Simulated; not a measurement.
**Geometry relaxation, with input and output: TaMo5 (part 1 of 2)**

- system: TaMo5 (6 atoms in the cell)
- method: DFT PBE, scalar-relativistic, plane waves, PAW, no spin polarisation

The structure derives from an entry of the Crystallography Open Database. It belongs to a series of runs on one base structure; here: superlattice of 5 and 1 planes along [1 1 0]. Figures and captions count atoms from 1; the log counts them from 0 in places.

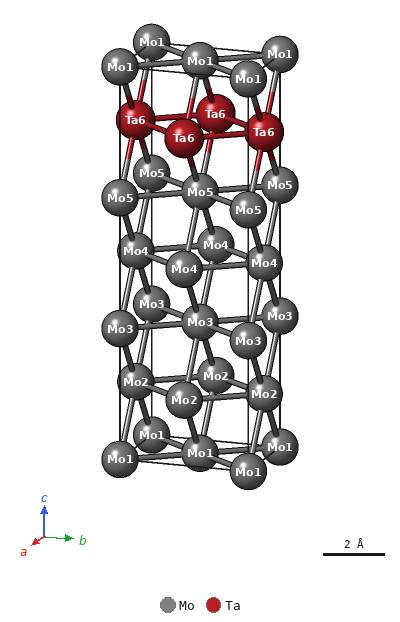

Fig. 1: The starting structure (ball-and-stick view of the cell 2 times as large as that of the calculation, set on its symmetry axes, seen slightly off an axis; atoms are numbered from 1 in the order of the input).

**Summary**

```json
{"quantity": "outcome", "value": "converged"}
{"quantity": "space group (tolerance 0.01 Å)", "value": "Cmmm (65)"}
{"quantity": "electrons treated", "value": "83"}
{"quantity": "free energy", "value": "−34712.6187 eV"}
{"quantity": "Fermi energy", "value": "20.394 eV"}
{"quantity": "gap on the k-point mesh", "value": "none (metallic)"}
{"quantity": "pressure", "value": "−0.01 GPa"}
{"quantity": "final volume", "value": "96.98 Å³"}
{"quantity": "largest force (length of the vector) at the end", "value": "under 0.001 eV/Å"}
{"quantity": "final cell", "value": "a = 2.768 Å, b = 2.768 Å, c = 13.455 Å, α = 90.00°, β = 90.00°, γ = 109.81°"}
{"quantity": "hardware", "value": "2 threads of Arm Neoverse V2, 24 GiB of memory available, shared host"}
{"quantity": "wall time", "value": "2.5 min (CPU time 4.9 min)"}
{"quantity": "peak memory", "value": "0.82 GiB"}
```

**Notes**

Spin–orbit coupling is left out, which matters for Ta.

**Input file**
```yaml
crystal:
  lattice:
    - [-0.9199606366, -2.6020416182, 0.0]
    - [2.7598819098, 0.0, 0.0]
    - [0.0, 0.0, 13.5206048586]
  atoms:
    - { symbol: Mo, position: [0.0, 0.0, 0.0] }
    - { symbol: Mo, position: [0.5, 0.5, 0.1666666667] }
    - { symbol: Mo, position: [0.0, 0.0, 0.3333333333] }
    - { symbol: Mo, position: [0.5, 0.5, 0.5] }
    - { symbol: Mo, position: [0.0, 0.0, 0.6666666667] }
    - { symbol: Ta, position: [0.5, 0.5, 0.8333333333] }
basis:
  ecutwfc: 420
kpoints:
  mp_grid: { grid: [14, 14, 4] }
hamiltonian:
  xc: pbe
scf:
  occupations: { method: gaussian, width: 0.1 }
output:
  forces: true
  stress: true
  eigenvalues: true
  populations: true
relax:
  adjacent_minimum: "off"
  f_tol: 0.01
  max_steps: 45
  cell: { stress_tol: 0.05 }
```

Run as:
```bash
dft run input.yaml --threads 2 --pin off --max-ram 5120MiB --backend cpu --events-out ev --progress --plain --runs-dir out
```

**Output**
```
Engine: dft, aarch64-unknown-linux-gnu
Pseudopotentials: kind: paw
Pseudopotential: Mo, paw, valence charge 14, recommended cutoff 420 eV (normal), Mo.paw
Pseudopotential: Ta, paw, valence charge 13, recommended cutoff 420 eV (normal), Ta.paw
Functional definition: PBE
  parameter kappa = 0.804
  parameter beta = 0.06672455060314922
  exchange = pbe_x(kappa = kappa, mu = beta*pi^2/3)
  correlation = pbe_c(beta = beta)
Crystal: 6 atoms, lattice volume = 97.096 Å³
Basis set: ecut = 420 eV, 1927 PW (Γ), exchange–correlation on 40×40×192 points (8 copies of the dense FFT grid, shifted against one another)
Bands: 50, of which v1, the nominal top of the filled ones, is band 42 counted from 1 (41 counted from 0)
Symmetry: 8 space group operations
Space group: Cmmm (ITA 65), of the structure as read, at distance tolerance 4.6e-5 Å
k-points: 171 of 784
Non-local potential: Mo, projectors of the file, l = 0: 3, l = 1: 2, l = 2: 2, l = 3: 1
Non-local potential: Ta, projectors of the file, l = 0: 3, l = 1: 2, l = 2: 2, l = 3: 1
PAW form: soft (Blöchl's): semilocal exchange-correlation on the pseudo side does not see the compensation charge
PAW one-centre angular grid: Mo, 590 points (default); XC on 64 Gauss nodes
PAW one-centre angular grid: Ta, 590 points (default); XC on 64 Gauss nodes
Initial density: superposition of atomic densities (neutral atoms: chi_scale 0, normalization atom), corrected by the library's trained network
Initial wavefunctions: pseudopotential atomic-orbital guess
Functional: x = pbe(κ = 0.804, μ = 0.2195149727645171), c = pbe(β = 0.06672455060314922)
SCF iter   1: F=—  HF=-34712.625519 eV  |F-HF|=—  |Δ(HF+E_count)|=         —  Δρ=9.29e-3  dr2=1.79e0  ethr=1.77e-3  ⟨swp⟩=4.3  Hψ=31514  notcnv=0
preconditioner: auto → Kerker (q_TF=auto, 2.658 Å⁻¹)  [metal: Δε(μ)=0.010 eV  Ē_g=4.254 eV  σ=0.100 eV  W_gap=0.05  n_scr=30 (ndim 8)  ℏωp=22.3 eV  f_vac=0.000  D(μ)=3.14/eV (n_scr^D=14)]
SCF iter   2: F=—  HF=-34712.591370 eV  |F-HF|=—  |Δ(HF+E_count)|=   3.41e-2  Δρ=5.25e-3  dr2=7.08e-1  ethr=1.77e-3  ⟨swp⟩=1.0  Hψ=9918  notcnv=0  defer=3
SCF iter   3: F=—  HF=-34712.570827 eV  |F-HF|=—  |Δ(HF+E_count)|=   2.05e-2  Δρ=8.91e-4  dr2=3.67e-3  ethr=8.54e-4  ⟨swp⟩=1.4  Hψ=8295  notcnv=0  defer=5
SCF iter   4: F=—  HF=-34712.570144 eV  |F-HF|=—  |Δ(HF+E_count)|=   6.83e-4  Δρ=2.42e-4  dr2=1.66e-3  ethr=4.43e-6  ⟨swp⟩=2.1  Hψ=10195  notcnv=0  defer=5
SCF iter   5: F=—  HF=-34712.570087 eV  |F-HF|=—  |Δ(HF+E_count)|=   5.63e-5  Δρ=9.98e-5  dr2=1.15e-4  ethr=2.00e-6  ⟨swp⟩=1.8  Hψ=8436  notcnv=0  defer=5
SCF iter   6: F=—  HF=-34712.570082 eV  |F-HF|=—  |Δ(HF+E_count)|=   4.81e-6  Δρ=1.84e-5  dr2=4.91e-7  ethr=1.38e-7  ⟨swp⟩=1.8  Hψ=8616  notcnv=0  defer=5
SCF iter   7: F=—  HF=-34712.570107 eV  |F-HF|=—  |Δ(HF+E_count)|=   2.49e-5  Δρ=3.53e-6  dr2=2.38e-8  ethr=1.20e-10  ⟨swp⟩=9.3  Hψ=32697  notcnv=0
SCF iter   8: F=-34712.570107 eV  HF=-34712.570107 eV  |F-HF|=2.38e-9  |Δ(HF+E_count)|=  6.91e-10  Δρ=7.64e-7  dr2=2.67e-9  ethr=2.86e-11  ⟨swp⟩=2.0  Hψ=23613  notcnv=0
SCF 1 converged in 8 iterations: F = -34712.570107 eV  dr2 = 2.67e-9
  greatest PAW one-centre occupation: 1.000 electrons in one spin orbital (limit 2), on the Ta atom at site 5 (counted from 0), in its partial waves of l = 0
relax step   1: F+E_penalty+E_count = -34712.57010742 eV  Δ(F+E_penalty+E_count) = +0.000e0 eV  max|allowed force component| = 7.182e-1 eV/Å  Δτ_max = 0.0000 Å  P = -0.299 GPa  Ω = 97.096 Å³  (8 SCF iters, dr2 threshold 1.00e-7 eV, accepted)
Crystal: 6 atoms, lattice volume = 96.667 Å³
Basis set: ecut = 420 eV, 1911 PW (Γ), exchange–correlation on 40×40×192 points (8 copies of the dense FFT grid, shifted against one another)
Initial density: handed on by an earlier stage of this run
Initial wavefunctions: those handed on with the density
iter 1 solved again at ethr=8.03e-4 eV; its pass at ethr=3.10e-3 eV (dr2=6.66e-1 eV) is discarded
SCF iter   1: F=—  HF=-34712.547203 eV  |F-HF|=—  |Δ(HF+E_count)|=         —  Δρ=2.38e-2  dr2=6.51e-1  ethr=8.03e-4  ⟨swp⟩=1.1  Hψ=40449  notcnv=0
preconditioner: auto → Kerker (q_TF=auto, 2.660 Å⁻¹)  [metal: Δε(μ)=0.006 eV  Ē_g=4.295 eV  σ=0.100 eV  W_gap=0.03  n_scr=30 (ndim 8)  ℏωp=22.3 eV  f_vac=0.000  D(μ)=3.53/eV (n_scr^D=22)]
SCF iter   2: F=—  HF=-34712.493723 eV  |F-HF|=—  |Δ(HF+E_count)|=   5.35e-2  Δρ=1.42e-2  dr2=2.37e-1  ethr=7.85e-4  ⟨swp⟩=1.2  Hψ=8584  notcnv=0
SCF iter   3: F=—  HF=-34712.465797 eV  |F-HF|=—  |Δ(HF+E_count)|=   2.79e-2  Δρ=1.28e-3  dr2=2.61e-3  ethr=2.85e-4  ⟨swp⟩=2.7  Hψ=13639  notcnv=0  defer=6
SCF iter   4: F=—  HF=-34712.465779 eV  |F-HF|=—  |Δ(HF+E_count)|=   1.84e-5  Δρ=3.14e-4  dr2=1.11e-4  ethr=3.14e-6  ⟨swp⟩=1.7  Hψ=9881  notcnv=0  defer=6
SCF iter   5: F=—  HF=-34712.465792 eV  |F-HF|=—  |Δ(HF+E_count)|=   1.35e-5  Δρ=4.21e-5  dr2=7.46e-6  ethr=1.34e-7  ⟨swp⟩=2.0  Hψ=11079  notcnv=0  defer=6
SCF iter   6: F=-34712.465792 eV  HF=-34712.465792 eV  |F-HF|=9.37e-8  |Δ(HF+E_count)|=   5.34e-7  Δρ=1.25e-5  dr2=1.81e-7  ethr=7.23e-10  ⟨swp⟩=7.3  Hψ=33390  notcnv=0
SCF 2 converged in 6 iterations: F = -34712.465792 eV  dr2 = 1.81e-7
  greatest PAW one-centre occupation: 0.999 electrons in one spin orbital (limit 2), on the Ta atom at site 5 (counted from 0), in its partial waves of l = 0
relax step   2: F+E_penalty+E_count = -34712.46579156 eV  Δ(F+E_penalty+E_count) = +1.043e-1 eV  max|allowed force component| = 1.187e0 eV/Å  Δτ_max = 0.1908 Å  P = +2.009 GPa  Ω = 96.667 Å³  energy of the carried Pulay correction = +1.331e-4 eV  (6 SCF iters, dr2 threshold 6.00e-7 eV, rejected (line search))
Crystal: 6 atoms, lattice volume = 97.254 Å³
Basis set: ecut = 420 eV, 1919 PW (Γ), exchange–correlation on 40×40×192 points (8 copies of the dense FFT grid, shifted against one another)
iter 1 solved again at ethr=2.26e-4 eV; its pass at ethr=3.10e-3 eV (dr2=1.87e-1 eV) is discarded
SCF iter   1: F=—  HF=-34712.647468 eV  |F-HF|=—  |Δ(HF+E_count)|=         —  Δρ=1.51e-2  dr2=1.88e-1  ethr=2.26e-4  ⟨swp⟩=1.0  Hψ=36060  notcnv=0
preconditioner: auto → Kerker (q_TF=auto, 2.657 Å⁻¹)  [metal: Δε(μ)=0.008 eV  Ē_g=4.245 eV  σ=0.100 eV  W_gap=0.04  n_scr=30 (ndim 8)  ℏωp=22.3 eV  f_vac=0.000  D(μ)=3.27/eV (n_scr^D=22)]
SCF iter   2: F=—  HF=-34712.626904 eV  |F-HF|=—  |Δ(HF+E_count)|=   2.06e-2  Δρ=9.05e-3  dr2=6.67e-2  ethr=2.26e-4  ⟨swp⟩=1.0  Hψ=8550  notcnv=0
SCF iter   3: F=—  HF=-34712.616764 eV  |F-HF|=—  |Δ(HF+E_count)|=   1.01e-2  Δρ=8.56e-4  dr2=5.96e-4  ethr=8.04e-5  ⟨swp⟩=2.7  Hψ=14124  notcnv=0
SCF iter   4: F=—  HF=-34712.616816 eV  |F-HF|=—  |Δ(HF+E_count)|=   5.19e-5  Δρ=1.38e-4  dr2=4.17e-5  ethr=7.18e-7  ⟨swp⟩=2.3  Hψ=14562  notcnv=0
SCF iter   5: F=—  HF=-34712.616826 eV  |F-HF|=—  |Δ(HF+E_count)|=   1.01e-5  Δρ=2.45e-5  dr2=2.05e-6  ethr=5.03e-8  ⟨swp⟩=1.3  Hψ=9062  notcnv=0
SCF iter   6: F=—  HF=-34712.616826 eV  |F-HF|=—  |Δ(HF+E_count)|=   2.47e-7  Δρ=6.86e-6  dr2=7.33e-8  ethr=2.47e-9  ⟨swp⟩=2.4  Hψ=11124  notcnv=0
SCF iter   7: F=—  HF=-34712.616826 eV  |F-HF|=—  |Δ(HF+E_count)|=   1.58e-9  Δρ=1.33e-6  dr2=2.22e-9  ethr=8.83e-11  ⟨swp⟩=2.1  Hψ=10892  notcnv=0
SCF iter   8: F=—  HF=-34712.616826 eV  |F-HF|=—  |Δ(HF+E_count)|=  1.09e-10  Δρ=2.38e-7  dr2=1.16e-10  ethr=2.67e-12  ⟨swp⟩=2.2  Hψ=11485  notcnv=0
SCF iter   9: F=-34712.616826 eV  HF=-34712.616826 eV  |F-HF|=7.28e-12  |Δ(HF+E_count)|=  1.46e-11  Δρ=4.83e-8  dr2=3.30e-12  ethr=1.00e-12  ⟨swp⟩=5.2  Hψ=28112  notcnv=0
the search or the solves at the SCF's close seem to have found levels that the self-consistency loop had missed (the run counts 2). By its estimate they hold under 1e-12 electrons; where the run keeps them, the occupations were computed again with them
SCF 3 converged in 9 iterations: F = -34712.616826 eV  dr2 = 3.30e-12
relax step   3: F+E_penalty+E_count = -34712.61682629 eV  Δ(F+E_penalty+E_count) = -4.672e-2 eV  max|allowed force component| = 4.608e-2 eV/Å  Δτ_max = 0.0717 Å  P = -0.686 GPa  Ω = 97.254 Å³  energy of the carried Pulay correction = -4.877e-5 eV  (9 SCF iters, accepted)
Crystal: 6 atoms, lattice volume = 96.889 Å³
iter 1 solved again at ethr=4.34e-5 eV; its pass at ethr=3.10e-3 eV (dr2=3.61e-2 eV) is discarded
SCF iter   1: F=—  HF=-34712.616546 eV  |F-HF|=—  |Δ(HF+E_count)|=         —  Δρ=1.65e-3  dr2=3.55e-2  ethr=4.34e-5  ⟨swp⟩=1.7  Hψ=37566  notcnv=0
preconditioner: auto → Kerker (q_TF=auto, 2.659 Å⁻¹)  [metal: Δε(μ)=0.005 eV  Ē_g=4.253 eV  σ=0.100 eV  W_gap=0.03  n_scr=30 (ndim 8)  ℏωp=22.3 eV  f_vac=0.000  D(μ)=3.28/eV (n_scr^D=22)]
SCF iter   2: F=—  HF=-34712.615909 eV  |F-HF|=—  |Δ(HF+E_count)|=   6.37e-4  Δρ=9.48e-4  dr2=1.33e-2  ethr=4.28e-5  ⟨swp⟩=1.0  Hψ=8550  notcnv=0
SCF iter   3: F=—  HF=-34712.615531 eV  |F-HF|=—  |Δ(HF+E_count)|=   3.78e-4  Δρ=1.22e-4  dr2=1.44e-4  ethr=1.60e-5  ⟨swp⟩=1.2  Hψ=8594  notcnv=0
SCF iter   4: F=—  HF=-34712.615536 eV  |F-HF|=—  |Δ(HF+E_count)|=   4.62e-6  Δρ=2.70e-5  dr2=4.69e-6  ethr=1.74e-7  ⟨swp⟩=1.3  Hψ=8650  notcnv=0
iter 5 did not close the SCF: its close was put off for the readings that it lacked (scf_convergence_deferred on its scf_iter line)
SCF iter   5: F=-34712.615535 eV  HF=-34712.615536 eV  |F-HF|=6.52e-8  |Δ(HF+E_count)|=   2.52e-7  Δρ=7.14e-6  dr2=8.93e-8  ethr=5.65e-9  ⟨swp⟩=1.9  Hψ=9213  notcnv=0
SCF iter   6: F=-34712.615536 eV  HF=-34712.615536 eV  |F-HF|=2.88e-9  |Δ(HF+E_count)|=   6.64e-9  Δρ=1.41e-6  dr2=3.73e-9  ethr=1.08e-10  ⟨swp⟩=3.1  Hψ=29155  notcnv=0
SCF 4 converged in 6 iterations: F = -34712.615536 eV  dr2 = 3.73e-9
relax step   4: F+E_penalty+E_count = -34712.61553553 eV  Δ(F+E_penalty+E_count) = +1.291e-3 eV  max|allowed force component| = 4.756e-2 eV/Å  Δτ_max = 0.0022 Å  P = +0.251 GPa  Ω = 96.889 Å³  energy of the carried Pulay correction = +6.392e-5 eV  (6 SCF iters, dr2 threshold 6.00e-7 eV, rejected (line search))
Crystal: 6 atoms, lattice volume = 96.952 Å³
iter 1 solved again at ethr=1.31e-6 eV; its pass at ethr=3.10e-3 eV (dr2=1.09e-3 eV) is discarded
SCF iter   1: F=—  HF=-34712.618667 eV  |F-HF|=—  |Δ(HF+E_count)|=         —  Δρ=8.02e-4  dr2=1.11e-3  ethr=1.31e-6  ⟨swp⟩=2.1  Hψ=42958  notcnv=0
preconditioner: auto → Kerker (q_TF=auto, 2.659 Å⁻¹)  [metal: Δε(μ)=0.007 eV  Ē_g=4.247 eV  σ=0.100 eV  W_gap=0.04  n_scr=30 (ndim 8)  ℏωp=22.3 eV  f_vac=0.000  D(μ)=3.29/eV (n_scr^D=22)]
SCF iter   2: F=—  HF=-34712.618659 eV  |F-HF|=—  |Δ(HF+E_count)|=   8.21e-6  Δρ=4.76e-4  dr2=4.20e-4  ethr=1.31e-6  ⟨swp⟩=1.0  Hψ=8550  notcnv=0
SCF iter   3: F=—  HF=-34712.618655 eV  |F-HF|=—  |Δ(HF+E_count)|=   3.13e-6  Δρ=3.99e-5  dr2=3.24e-6  ethr=5.06e-7  ⟨swp⟩=1.1  Hψ=8560  notcnv=0
SCF iter   4: F=—  HF=-34712.618669 eV  |F-HF|=—  |Δ(HF+E_count)|=   1.40e-5  Δρ=9.47e-6  dr2=2.11e-7  ethr=3.91e-9  ⟨swp⟩=2.1  Hψ=10353  notcnv=0
SCF iter   5: F=—  HF=-34712.618669 eV  |F-HF|=—  |Δ(HF+E_count)|=   4.96e-9  Δρ=1.75e-6  dr2=1.07e-8  ethr=2.54e-10  ⟨swp⟩=1.6  Hψ=9078  notcnv=0
SCF iter   6: F=—  HF=-34712.618669 eV  |F-HF|=—  |Δ(HF+E_count)|=  4.37e-10  Δρ=4.09e-7  dr2=4.12e-10  ethr=1.29e-11  ⟨swp⟩=2.1  Hψ=11520  notcnv=0
SCF iter   7: F=-34712.618669 eV  HF=-34712.618669 eV  |F-HF|=7.28e-12  |Δ(HF+E_count)|=  2.18e-11  Δρ=8.05e-8  dr2=1.10e-11  ethr=1.00e-12  ⟨swp⟩=4.4  Hψ=27026  notcnv=0
SCF 5 converged in 7 iterations: F = -34712.618669 eV  dr2 = 1.10e-11
relax step   5: F+E_penalty+E_count = -34712.61866941 eV  Δ(F+E_penalty+E_count) = -1.843e-3 eV  max|allowed force component| = 6.969e-3 eV/Å  Δτ_max = 0.0047 Å  P = +0.071 GPa  Ω = 96.952 Å³  energy of the carried Pulay correction = +4.459e-5 eV  (7 SCF iters, accepted)
Crystal: 6 atoms, lattice volume = 96.982 Å³
iter 1 solved again at ethr=2.31e-7 eV; its pass at ethr=3.10e-3 eV (dr2=1.92e-4 eV) is discarded
SCF iter   1: F=—  HF=-34712.618733 eV  |F-HF|=—  |Δ(HF+E_count)|=         —  Δρ=1.77e-4  dr2=1.98e-4  ethr=2.31e-7  ⟨swp⟩=2.0  Hψ=36859  notcnv=0
preconditioner: auto → Kerker (q_TF=auto, 2.658 Å⁻¹)  [metal: Δε(μ)=0.008 eV  Ē_g=4.245 eV  σ=0.100 eV  W_gap=0.04  n_scr=30 (ndim 8)  ℏωp=22.3 eV  f_vac=0.000  D(μ)=3.28/eV (n_scr^D=22)]
SCF iter   2: F=—  HF=-34712.618732 eV  |F-HF|=—  |Δ(HF+E_count)|=   1.06e-6  Δρ=1.02e-4  dr2=6.80e-5  ethr=2.31e-7  ⟨swp⟩=1.0  Hψ=8551  notcnv=0
SCF iter   3: F=—  HF=-34712.618738 eV  |F-HF|=—  |Δ(HF+E_count)|=   6.36e-6  Δρ=1.16e-5  dr2=1.10e-6  ethr=8.19e-8  ⟨swp⟩=1.1  Hψ=8563  notcnv=0
SCF iter   4: F=—  HF=-34712.618738 eV  |F-HF|=—  |Δ(HF+E_count)|=   1.01e-7  Δρ=4.00e-6  dr2=1.17e-7  ethr=1.32e-9  ⟨swp⟩=1.2  Hψ=8597  notcnv=0
iter 5 did not close the SCF: its close was put off for the readings that it lacked (scf_convergence_deferred on its scf_iter line)
SCF iter   5: F=-34712.618738 eV  HF=-34712.618738 eV  |F-HF|=2.31e-9  |Δ(HF+E_count)|=   6.07e-9  Δρ=1.58e-6  dr2=3.13e-9  ethr=1.41e-10  ⟨swp⟩=2.2  Hψ=10567  notcnv=0
SCF iter   6: F=-34712.618738 eV  HF=-34712.618738 eV  |F-HF|=1.82e-10  |Δ(HF+E_count)|=  8.37e-10  Δρ=3.03e-7  dr2=2.29e-10  ethr=3.77e-12  ⟨swp⟩=1.1  Hψ=24028  notcnv=0
SCF 6 converged in 6 iterations: F = -34712.618738 eV  dr2 = 2.29e-10
relax step   6: F+E_penalty+E_count = -34712.61873828 eV  Δ(F+E_penalty+E_count) = -6.886e-5 eV  max|allowed force component| = 6.981e-4 eV/Å  Δτ_max = 0.0008 Å  P = -0.004 GPa  Ω = 96.982 Å³  energy of the carried Pulay correction = +3.530e-5 eV  (6 SCF iters, dr2 threshold 1.10e-7 eV, accepted)
Crystal: 6 atoms, lattice volume = 96.984 Å³
iter 1 solved again at ethr=1.54e-8 eV; its pass at ethr=3.10e-3 eV (dr2=1.28e-5 eV) is discarded
SCF iter   1: F=—  HF=-34712.618743 eV  |F-HF|=—  |Δ(HF+E_count)|=         —  Δρ=7.61e-5  dr2=1.26e-5  ethr=1.54e-8  ⟨swp⟩=2.6  Hψ=37197  notcnv=0
preconditioner: auto → Kerker (q_TF=auto, 2.658 Å⁻¹)  [metal: Δε(μ)=0.008 eV  Ē_g=4.246 eV  σ=0.100 eV  W_gap=0.05  n_scr=30 (ndim 8)  ℏωp=22.3 eV  f_vac=0.000  D(μ)=3.28/eV (n_scr^D=22)]
SCF iter   2: F=—  HF=-34712.618757 eV  |F-HF|=—  |Δ(HF+E_count)|=   1.39e-5  Δρ=4.30e-5  dr2=3.91e-6  ethr=1.52e-8  ⟨swp⟩=1.1  Hψ=8561  notcnv=0
SCF iter   3: F=—  HF=-34712.618757 eV  |F-HF|=—  |Δ(HF+E_count)|=   2.92e-7  Δρ=4.78e-6  dr2=6.16e-8  ethr=4.71e-9  ⟨swp⟩=1.5  Hψ=8654  notcnv=0
iter 4 did not close the SCF: its close was put off for the readings that it lacked (scf_convergence_deferred on its scf_iter line)
SCF iter   4: F=-34712.618757 eV  HF=-34712.618757 eV  |F-HF|=3.48e-9  |Δ(HF+E_count)|=   9.26e-9  Δρ=1.38e-6  dr2=4.34e-9  ethr=7.42e-11  ⟨swp⟩=1.9  Hψ=9851  notcnv=0
iter 5 did not close the SCF: its close was put off for the readings that it lacked (scf_convergence_deferred on its scf_iter line)
SCF iter   5: F=-34712.618757 eV  HF=-34712.618757 eV  |F-HF|=8.73e-11  |Δ(HF+E_count)|=  2.33e-10  Δρ=3.78e-7  dr2=1.30e-10  ethr=5.23e-12  ⟨swp⟩=2.0  Hψ=10647  notcnv=0
SCF iter   6: F=-34712.618757 eV  HF=-34712.618757 eV  |F-HF|=1.46e-11  |Δ(HF+E_count)|=  2.91e-11  Δρ=6.08e-8  dr2=2.01e-11  ethr=1.00e-12  ⟨swp⟩=2.0  Hψ=23718  notcnv=0
SCF 7 converged in 6 iterations: F = -34712.618757 eV  dr2 = 2.01e-11
```
